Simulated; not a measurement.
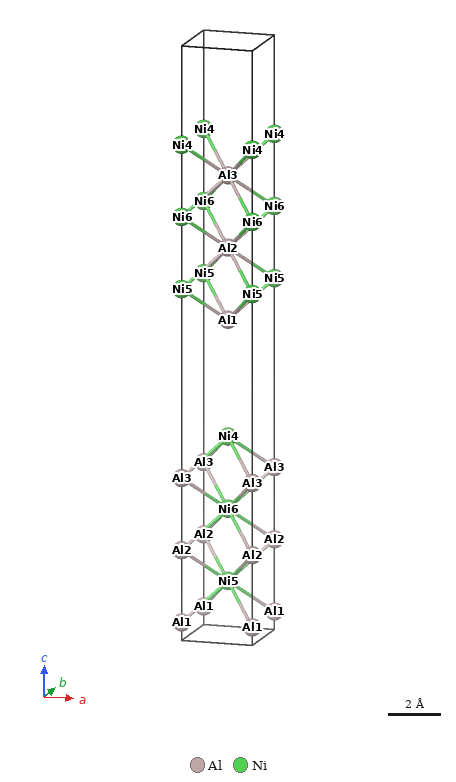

Fig. 1: The structure as given in the input (ball-and-stick view of the cell 2 times as large as that of the calculation, set on its symmetry axes, seen slightly off an axis; atoms are numbered from 1 in the order of the input). An atom can appear more than once, as a periodic image. Near neighbours in the periodic cell (some may lie outside the picture): Al has 4 Ni at 2.48 Å; Al has 8 Ni at 2.48 Å; Ni has 4 Al at 2.48 Å; Ni has 8 Al at 2.48 Å.

## AlNi: a failed or faulty run and its cure

System: AlNi (6 atoms in the cell).
Method of run A: DFT, PBEsol, plane waves, PAW, PAW set soft_1, Ueff = 20 eV on Ni d, no spin polarisation.

The structure derives from an entry of the Crystallography Open Database. Some settings of this run were made unusual or wrong on purpose. Text and figures count atoms from 1; the logs count them from 0 in places.

### Input file, run A
```yaml
crystal:
  lattice:
    - [0.0, -2.8618233747, 0.0]
    - [0.0, 0.0, -2.8618233747]
    - [11.7854701242, -1.4309116874, -1.4309116874]
  atoms:
    - { symbol: Al, position: [0.969646699, -0.030353301, 0.060706602] }
    - { symbol: Al, position: [0.8482334951, -0.1517665049, 0.3035330098] }
    - { symbol: Al, position: [0.7268202912, -0.2731797088, 0.5463594176] }
    - { symbol: Ni, position: [0.1661136892, 0.1661136892, 0.6677726215] }
    - { symbol: Ni, position: [0.4089400971, 0.4089400971, 0.1821198059] }
    - { symbol: Ni, position: [0.2875268932, 0.2875268932, 0.4249462137] }
basis:
  ecutwfc: 520.0
kpoints:
  mp_grid: { grid: [15, 15, 5] }
hamiltonian:
  xc: pbesol
  pseudopotentials: { kind: paw, paw: { folder: soft_1 } }
  hubbard: { sites: [{ species: Ni, l: d, u_eff: 20.0 }] }
scf:
  occupations: { method: gaussian, width: 0.15 }
  max_iter: 100
output:
  forces: true
  eigenvalues: true
  stress: true
```

Launched with:
```bash
dft run input.yaml --threads 4 --pin off --max-ram 8192MiB --backend cpu --events-out ev --progress --plain --runs-dir out
```

Hardware: 4 threads of Arm Neoverse V1, 24 GiB of memory available, shared host.

### Output, shortened to warnings, some set-up lines, iterations and results (run A)
```
Warning: [file] the record states the generating functional pbe (its physics header spells it `PBE`), which answers neither for hamiltonian.xc's functional nor for the pbesol family's — results may be inconsistent (PPs are generated against a specific XC)
Warning: [file] the record states the generating functional pbe (its physics header spells it `PBE`), which answers neither for hamiltonian.xc's functional nor for the pbesol family's — results may be inconsistent (PPs are generated against a specific XC)
Warning: crystal.symmetry: narrowed to the stabiliser of the k-point mesh — unitary ops 8 → 2; excluded 6 operations that carry a point of the 15×15×5 mesh (shift [0, 0, 0]) off the mesh (the run samples exactly the mesh kpoints.mp_grid names, as under crystal.symmetry.detect: false, and its converged state has the mesh's symmetry, not the crystal's; ε∞, the Born charges and the force constants …
Basis set: ecut = 520 eV, 2607 PW (Γ), exchange–correlation on 48×48×180 points (8 copies of the dense FFT grid, shifted against one another)
Symmetry: 2 space group operations
k-points: 304 of 1125 (time reversal used)
Initial density: superposition of atomic densities (chi_scale 0.1, normalization cell, long waves of neutral atoms under a Hubbard term (reshape's long-wave potential 0.26 eV rms, cloud 2.45 Å wide))
[...]
SCF iter   1: F=—  HF=-18974.968392 eV  |F-HF|=—  |Δ(HF+E_count)|=         —  Δρ=2.35e-1  dr2=5.73e1  ethr=3.10e-3  ⟨swp⟩=8.4  Hψ=53508  notcnv=0
SCF iter   2: F=—  HF=-19055.690081 eV  |F-HF|=—  |Δ(HF+E_count)|=    8.07e1  Δρ=9.95e-1  dr2=7.76e2  ethr=3.10e-3  ⟨swp⟩=9.6  Hψ=50128  notcnv=0  defer=590  recentre
SCF iter   3: F=—  HF=-18971.581052 eV  |F-HF|=—  |Δ(HF+E_count)|=    8.41e1  Δρ=1.35e-1  dr2=2.22e1  ethr=3.10e-3  ⟨swp⟩=7.0  Hψ=46277  notcnv=0  defer=350
SCF iter   4: F=—  HF=-18969.866373 eV  |F-HF|=—  |Δ(HF+E_count)|=    1.71e0  Δρ=5.38e-2  dr2=2.29e0  ethr=3.10e-3  ⟨swp⟩=5.0  Hψ=29249  notcnv=0  defer=389
SCF iter   5: F=—  HF=-18969.584923 eV  |F-HF|=—  |Δ(HF+E_count)|=   2.81e-1  Δρ=1.99e-2  dr2=3.51e-1  ethr=3.10e-3  ⟨swp⟩=3.2  Hψ=22110  notcnv=0  defer=338
[... 8 lines ...]
SCF iter  14: F=—  HF=-18969.556537 eV  |F-HF|=—  |Δ(HF+E_count)|=   3.78e-7  Δρ=6.58e-5  dr2=2.67e-6  ethr=2.32e-9  ⟨swp⟩=2.7  Hψ=21105  notcnv=0  defer=324
SCF iter  15: F=—  HF=-18969.556537 eV  |F-HF|=—  |Δ(HF+E_count)|=   4.59e-7  Δρ=2.34e-5  dr2=3.37e-7  ethr=2.32e-9  ⟨swp⟩=2.0  Hψ=15918  notcnv=0  defer=324
SCF iter  16: F=—  HF=-18969.556537 eV  |F-HF|=—  |Δ(HF+E_count)|=   2.57e-8  Δρ=1.66e-5  dr2=1.77e-7  ethr=1.59e-10  ⟨swp⟩=13.7  Hψ=66879  notcnv=0
SCF iter  17: F=-18969.556537 eV  HF=-18969.556537 eV  |F-HF|=5.52e-9  |Δ(HF+E_count)|=   2.91e-8  Δρ=3.14e-6  dr2=6.50e-9  ethr=1.59e-10  ⟨swp⟩=4.8  Hψ=41434  notcnv=0
SCF 1 converged in 17 iterations: F = -18969.556537 eV  dr2 = 6.50e-9
SCF converged after 17 iterations
Free energy (F): -18969.556537 eV
Harris-Foulkes:  -18969.556537 eV  (|F-HF|=5.52e-9)
Internal energy: -18969.534845 eV  (E = F + TS)
E sigma→0 (E₀):  -18969.545691 eV
Entropy (-TS):   -0.021692 eV (-3.615 meV/atom)
Fermi energy:    8.205285 eV
--- Per-component energies (eV) ---
  E_band       = -1309.663466
  E_kinetic    = 1129.455887
  E_local      = -18747.506979  (includes V_loc(G=0)·N_el)
  E_nonlocal   = -266.435417
  E_hartree    = 9646.881636
  E_xc         = -445.874518
  E_vxc        = -520.521745  (∫ρ·V_xc dr)
  E_hubbard    = 14.313178  (on-site DFT+U / exact-exchange correction)
  E_vhub       = -256.266498  (the Hubbard potential's part of the band-sum identity)
  E_paw        = -6314.551957  (= ΣΔE_a)
  E_vpaw       = -1942.150354  (= ΣTr[D̂ρ^β])
  E_aug_tail   = 0.001261  (compensation charges beyond the density's cutoff)
  E_ewald      = -3986.467221
  E_core_change = 0.649285  (= ΣΔE_core)
  E_smearing   = -0.021692  (= −TS)
  E_closure    = 0.000000  (closes the sum)
  Σ components = -18969.556537   (vs F -18969.556537, Δ=0.00e0)
--- Forces (eV/Å), atoms counted from 1 ---
  atom   1  Al     0.24357828     0.00000668     0.00000668
  atom   2  Al     0.12515515     0.00000063     0.00000063
  atom   3  Al     0.75899916     0.00000396     0.00000396
  atom   4  Ni    -0.62949437    -0.00002153    -0.00002153
  atom   5  Ni    -0.49013345     0.00000371     0.00000371
  atom   6  Ni    -0.00810991     0.00000662     0.00000662
  max |Σ_I F_I| component: 5.13e-6 eV/Å
--- Stress (GPa, compression-positive) ---
       -2.319000       0.001038       0.001038
        0.001038      -2.445226      -0.000048
        0.001038      -0.000048      -2.445226
  P = ⅓ Tr σ = -2.4032 GPa (-24.032 kbar)
Occupation matrices written to [file]
```

Diagnose this run and give a change of the input that cures it.

The input was spoiled on purpose: an enormous or negative U (`hamiltonian.hubbard`). Such a U lies far outside the physical range. The program still converged; that alone doesn't make its numbers results for the intended system. The program warns: the PAW datasets were made with another functional; the k-point mesh lowers the symmetry that the run can use.

A run of the same system that converges differs from this input as follows (lines with − go, lines with + come):
```diff
-  hubbard: { sites: [{ species: Ni, l: d, u_eff: 20.0 }] }
-  max_iter: 100
+  write_density: true
+  write_potential: true
+  elf: true
+  volumetric_format: npy
```

### Output, shortened to warnings, some set-up lines, iterations and results (run B)
```
Warning: [file] the record states the generating functional pbe (its physics header spells it `PBE`), which answers neither for hamiltonian.xc's functional nor for the pbesol family's — results may be inconsistent (PPs are generated against a specific XC)
Warning: [file] the record states the generating functional pbe (its physics header spells it `PBE`), which answers neither for hamiltonian.xc's functional nor for the pbesol family's — results may be inconsistent (PPs are generated against a specific XC)
Warning: crystal.symmetry: narrowed to the stabiliser of the k-point mesh — unitary ops 8 → 2; excluded 6 operations that carry a point of the 15×15×5 mesh (shift [0, 0, 0]) off the mesh (the run samples exactly the mesh kpoints.mp_grid names, as under crystal.symmetry.detect: false, and its converged state has the mesh's symmetry, not the crystal's; ε∞, the Born charges and the force constants …
Basis set: ecut = 520 eV, 2607 PW (Γ), exchange–correlation on 48×48×180 points (8 copies of the dense FFT grid, shifted against one another)
Symmetry: 2 space group operations
k-points: 304 of 1125 (time reversal used)
Initial density: superposition of atomic densities (chi_scale 0.1, normalization cell, long waves kept (reshape's long-wave potential 0.26 eV rms))
[...]
SCF iter   1: F=—  HF=-18993.487406 eV  |F-HF|=—  |Δ(HF+E_count)|=         —  Δρ=1.06e-1  dr2=2.55e1  ethr=3.10e-3  ⟨swp⟩=8.5  Hψ=54630  notcnv=0
SCF iter   2: F=—  HF=-18999.365544 eV  |F-HF|=—  |Δ(HF+E_count)|=    5.88e0  Δρ=3.76e-1  dr2=1.58e2  ethr=3.10e-3  ⟨swp⟩=5.1  Hψ=32743  notcnv=0  defer=418  recentre
SCF iter   3: F=—  HF=-18991.532891 eV  |F-HF|=—  |Δ(HF+E_count)|=    7.83e0  Δρ=1.05e-1  dr2=1.36e1  ethr=3.10e-3  ⟨swp⟩=4.3  Hψ=33176  notcnv=0  defer=331
SCF iter   4: F=—  HF=-18990.072684 eV  |F-HF|=—  |Δ(HF+E_count)|=    1.46e0  Δρ=2.83e-2  dr2=1.14e0  ethr=3.10e-3  ⟨swp⟩=2.8  Hψ=19730  notcnv=0  defer=388
SCF iter   5: F=—  HF=-18989.978542 eV  |F-HF|=—  |Δ(HF+E_count)|=   9.41e-2  Δρ=6.50e-3  dr2=1.47e-1  ethr=1.81e-3  ⟨swp⟩=2.6  Hψ=15264  notcnv=0  defer=383
[... 5 lines ...]
SCF iter  11: F=—  HF=-18989.972495 eV  |F-HF|=—  |Δ(HF+E_count)|=   1.21e-6  Δρ=6.64e-5  dr2=7.53e-6  ethr=1.03e-7  ⟨swp⟩=1.5  Hψ=11815  notcnv=0  defer=329
SCF iter  12: F=—  HF=-18989.972495 eV  |F-HF|=—  |Δ(HF+E_count)|=   3.42e-7  Δρ=2.43e-5  dr2=7.93e-7  ethr=1.19e-8  ⟨swp⟩=1.4  Hψ=12006  notcnv=0  defer=329
SCF iter  13: F=—  HF=-18989.972495 eV  |F-HF|=—  |Δ(HF+E_count)|=   4.59e-8  Δρ=1.41e-5  dr2=1.88e-7  ethr=1.26e-9  ⟨swp⟩=2.0  Hψ=15834  notcnv=0  defer=330
SCF iter  14: F=-18989.972495 eV  HF=-18989.972495 eV  |F-HF|=8.17e-9  |Δ(HF+E_count)|=   3.59e-9  Δρ=3.64e-6  dr2=9.57e-9  ethr=1.59e-10  ⟨swp⟩=15.7  Hψ=87174  notcnv=0
SCF 1 converged in 14 iterations: F = -18989.972495 eV  dr2 = 9.57e-9
SCF converged after 14 iterations
Free energy (F): -18989.972495 eV
Harris-Foulkes:  -18989.972495 eV  (|F-HF|=8.17e-9)
Internal energy: -18989.930030 eV  (E = F + TS)
E sigma→0 (E₀):  -18989.951263 eV
Entropy (-TS):   -0.042464 eV (-7.077 meV/atom)
Fermi energy:    9.164178 eV
--- Per-component energies (eV) ---
  E_band       = -1291.423651
  E_kinetic    = 1098.012300
  E_local      = -18456.932969  (includes V_loc(G=0)·N_el)
  E_nonlocal   = -311.303173
  E_hartree    = 9362.243000
  E_xc         = -449.176706
  E_vxc        = -524.695283  (∫ρ·V_xc dr)
  E_paw        = -6246.955781  (= ΣΔE_a)
  E_vpaw       = -1820.993511  (= ΣTr[D̂ρ^β])
  E_aug_tail   = 0.001234  (compensation charges beyond the density's cutoff)
  E_ewald      = -3986.467221
  E_core_change = 0.649285  (= ΣΔE_core)
  E_smearing   = -0.042464  (= −TS)
  E_closure    = 0.000000  (closes the sum)
  Σ components = -18989.972495   (vs F -18989.972495, Δ=0.00e0)
--- Forces (eV/Å), atoms counted from 1 ---
  atom   1  Al     0.11247909     0.00000603     0.00000603
  atom   2  Al     0.08276021     0.00000109     0.00000109
  atom   3  Al     1.01976383     0.00000720     0.00000720
  atom   4  Ni    -0.61731577    -0.00005976    -0.00005976
  atom   5  Ni    -0.39500530     0.00002740     0.00002740
  atom   6  Ni    -0.20270144     0.00001817     0.00001817
  max |Σ_I F_I| component: 1.94e-5 eV/Å
--- Stress (GPa, compression-positive) ---
       -2.715375       0.001134       0.001134
        0.001134      -5.647113       0.000134
        0.001134       0.000134      -5.647113
  P = ⅓ Tr σ = -4.6699 GPa (-46.699 kbar)
```

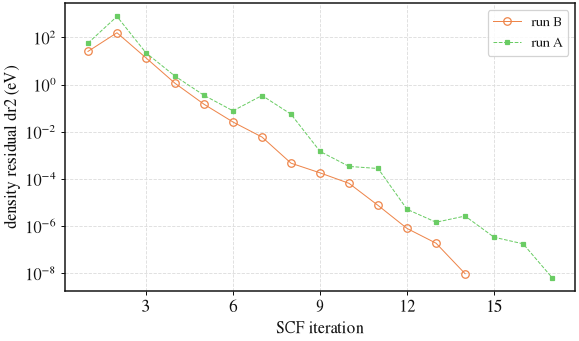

Fig. 2: Convergence of the two runs: density residual dr2 against the SCF iteration. Run B takes 14 iterations in all, and run A takes 17.

### The two runs side by side

| quantity | run A | run B |
| --- | --- | --- |
| outcome | converged | converged |
| free energy per atom (eV) | −3161.5928 | −3164.9954 |
| energy per atom, smearing taken to zero (eV) | −3161.5909 | −3164.9919 |
| gap on the mesh (eV) | 0.00 | 0.00 |
| pressure (GPa) | −2.40 | −4.67 |
| largest force (eV/Å) | 0.759 | 1.020 |
| SCF iterations | 17 | 14 |
| irreducible k-points | 304 | 304 |
| plane waves at Γ | 2607 | 2607 |
| wall time (shared host) | 87 s | 68 s |

The total energies belong to different models, so their difference says nothing on which is more stable or more accurate. The pressure goes from −2.40 to −4.67 GPa. The largest force goes from 0.759 to 1.020 eV/Å. The SCF takes 14 iterations against 17.

Notes on run B: The program warns: the PAW datasets were made with another functional; the k-point mesh lowers the symmetry that the run can use. The run has no spin polarisation, so a magnetic state may lie lower.
